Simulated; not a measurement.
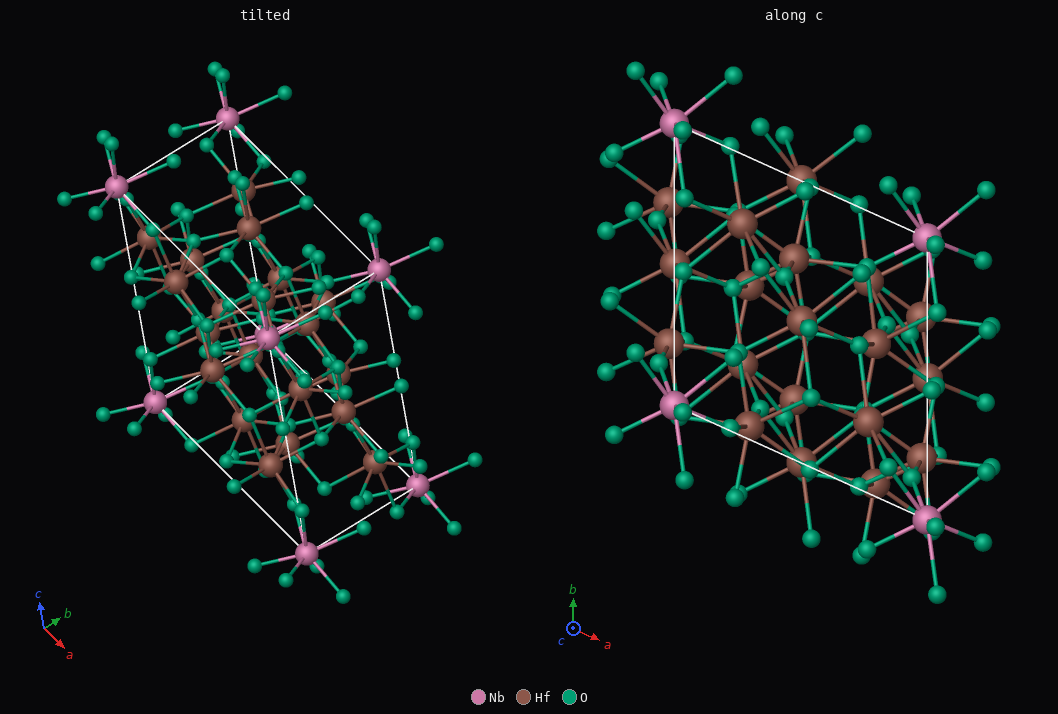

Structure drawing (ball-and-stick), viewed slightly off an axis and along the c axis. Lines trace the edges of the cell (the run's own, in a reduced setting). Some neighbours outside the box are added.

Bonds shown: Hf–O up to 2.68 Å, Nb–O up to 2.99 Å (cut-off distances).

The composition is Hf15NbO32.

What is Nb bonded to?

Seven O. Some metal-metal contacts may not be counted.

Describe the environment of the Hf atoms.

Each Hf has seven O. Some metal-metal contacts may not be counted.

Describe the connectivity.

The bonds build a three-dimensional framework.

Its origin is a structure as deposited in the Crystallography Open Database, repeated into a supercell with a point defect put in. The atoms were relaxed in a fixed cell with DFT, PBE, plane-wave PAW, scalar-relativistic, frozen cores.

At this level of theory the cell isn't at rest (compressed, at 5 GPa), so its distances can differ from those at equilibrium, the more so the softer the solid.

Time and hardware: the run behind this (48 atoms in its input) took 8.6 min of wall time on 4 threads of Intel Xeon 6975P-C (Granite Rapids), with a peak memory of 6.5 GiB. The host was shared, so the time is rough. The program was a development build.
